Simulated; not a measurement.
YMg15O16 (cell charge +1, with a compensating background) (cell with a defect)

```
Y Mg O
1.0
     4.21405    4.21405    4.21405
    -4.21405   -4.21405    4.21405
     4.21405   -4.21405   -4.21405
Y Mg O
1 15 16
Direct
  0.75000 0.25000 0.00000
  0.00517 0.99483 0.00000
  0.75000 0.50517 0.74483
  0.00517 0.25000 0.74483
  0.23966 0.99483 0.74483
  0.25000 0.75000 0.00000
  0.49483 0.50517 0.00000
  0.75000 0.99483 0.25517
  0.75000 0.75000 0.50000
  0.00517 0.50517 0.51034
  0.25000 0.25000 0.50000
  0.49483 0.99483 0.48966
  0.49483 0.73966 0.74483
  0.00517 0.76034 0.25517
  0.26034 0.50517 0.25517
  0.49483 0.25000 0.25517
  0.49088 0.25000 0.74088
  0.75000 0.99088 0.74088
  0.50000 0.50000 0.50000
  0.75000 0.25000 0.50000
  0.00000 0.00000 0.50000
  0.00000 0.75000 0.75000
  0.25000 0.50000 0.75000
  0.49088 0.99088 0.00000
  0.50000 0.75000 0.25000
  0.75000 0.50912 0.25912
  0.00912 0.25000 0.25912
  0.25000 0.00000 0.25000
  0.25000 0.75000 0.50000
  0.75000 0.75000 0.00000
  0.00912 0.50912 0.00000
  0.25000 0.25000 0.00000
```

The calculation used DFT PBEsol, scalar-relativistic, plane waves, PAW.

In a PAW calculation such maps are meaningful between the atoms, not at the nuclei.

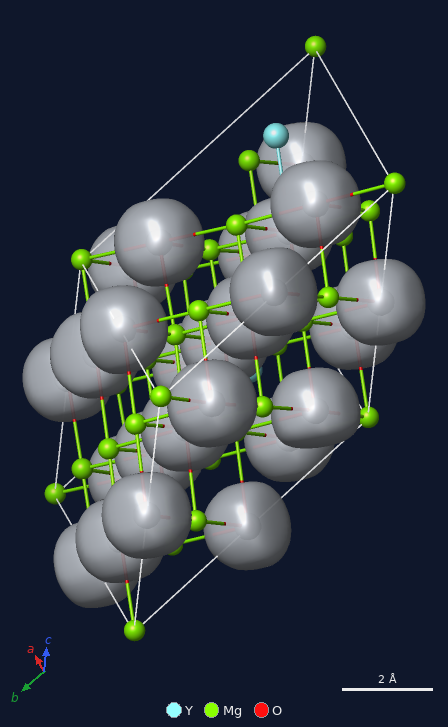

Figure 1. Isosurface of the electron localisation function at 0.6 (grey), seen at an oblique angle. Core shells and regions of very low density are left out. Sticks mark near contacts.

**What do the ELF domains correspond to?**

At this value the surface marks out 16 regions wrapped around O (the valence shell of each), counted in one cell of 32 atoms. Any copies at cell faces, edges or corners count once. Along the contacts the grid gives the following. Mg–O (2.03 Å): the ELF peaks at about 0.85 in the valence shell of O, 0.6 Å from its nucleus, and is about 0.35 at the midpoint (a largely ionic contact). Y–O (2.18 Å): the ELF peaks at about 0.80 in the valence shell of O, 0.6 Å from its nucleus, and drops to about 0.15 between the two atoms (a closed-shell, largely ionic contact).

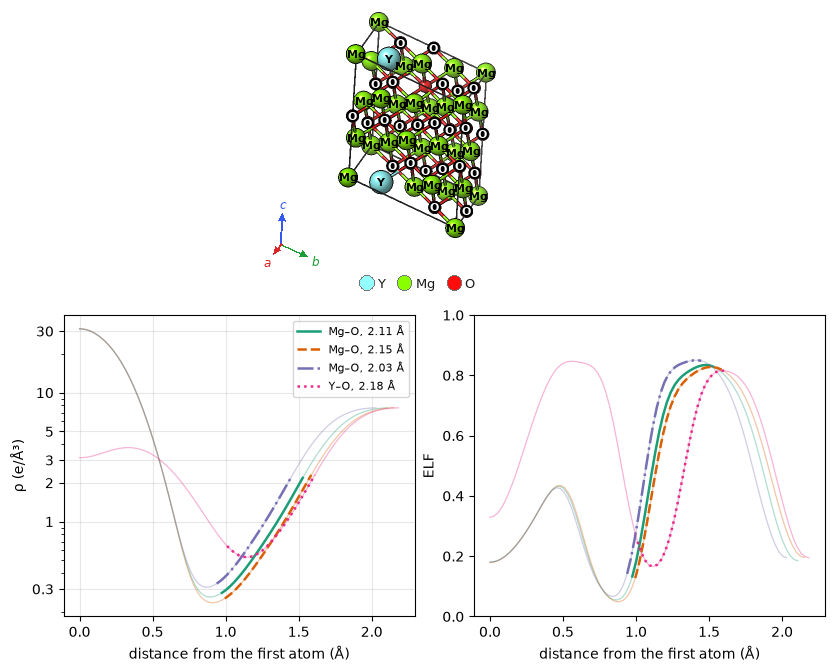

Figure 2. Valence charge density (pseudo) and ELF along straight lines between neighbouring atoms. Thin, pale parts lie inside the atomic spheres. The structure is drawn too.

**Compare the contacts.**

Mg–O (2.11 Å): the density is about 0.33 e/Å³ at the midpoint; the ELF peaks at about 0.85 in the valence shell of O, 0.6 Å from its nucleus, and is about 0.30 at the midpoint: an ionic contact with no shared pair.
Mg–O (2.15 Å): the density is about 0.3 e/Å³ at the midpoint; the ELF peaks at about 0.85 in the valence shell of O, 0.6 Å from its nucleus, and is about 0.30 at the midpoint; a largely ionic contact.
Mg–O (2.03 Å): ρ at the midpoint is about 0.39 e/Å³; the ELF peaks at about 0.85 in the valence shell of O, 0.6 Å from its nucleus, and is about 0.35 at the midpoint (a closed-shell, largely ionic contact).
Y–O (2.18 Å): the density is about 0.55 e/Å³ at the midpoint; the ELF peaks at about 0.80 in the valence shell of O, 0.6 Å from its nucleus, and drops to about 0.15 between the two atoms: an ionic contact with no shared pair.

**Does the calculation make it a metal, or give it a gap?**

It is gapped, with a Kohn–Sham gap of 6.2 eV on the k-point mesh (the band edges may lie off the mesh, which would make the gap smaller).

The PBEsol relaxation behind this (32 atoms in its input) took 4.3 s of wall time on 8 threads of Arm Neoverse V1, with a peak memory of 0.79 GiB. Command: `dft run input.yaml --threads 8 --pin off --max-ram 16384MiB --backend cpu --events-out ev --progress --plain --runs-dir out`. The host was shared with other jobs. The program was a development build.
